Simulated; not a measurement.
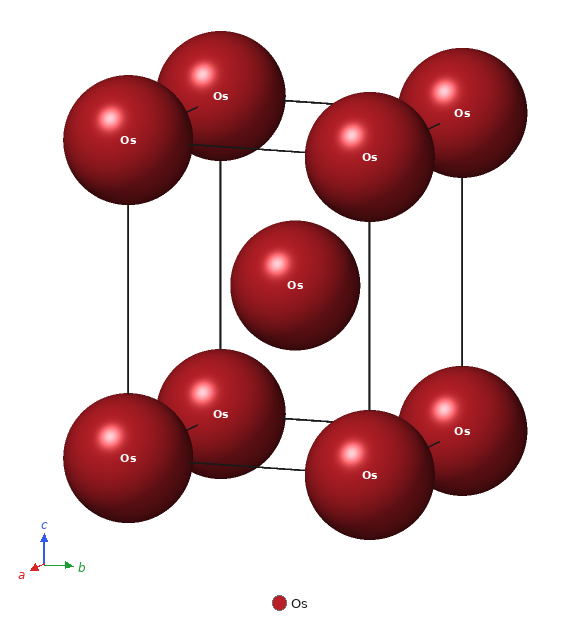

Crystal structure, spheres-only style, seen slightly off an axis. The conventional unit cell is outlined; an atom on or near a face, edge or corner is repeated at each equivalent position.

Lattice parameters: a = 3.112 Å, b = 3.112 Å, c = 3.890 Å, α = 90.00°, β = 90.00°, γ = 90.00°.

Q: How many atoms belong to the cell?

A: 2 (osmium), counting shared atoms by their share.

Q: State the lattice type.

A: Body-centred tetragonal.

Q: Determine the space group.

A: I4/mmm (No. 139), with Os on 2a.

The initial geometry was a structure as deposited in the Crystallography Open Database. The cell was then strained or its atoms displaced on purpose. The program was used for an electronic-structure calculation on it.

At this level of theory the run's own cell isn't at rest (stretched, at -59 GPa), so its distances can differ from those at equilibrium, the more so the softer the solid.

The PBEsol single point behind this took 12 s (wall time) on one thread of Arm Neoverse V1, with a peak memory of 0.41 GiB. The host was shared with other jobs. The program was a development build.
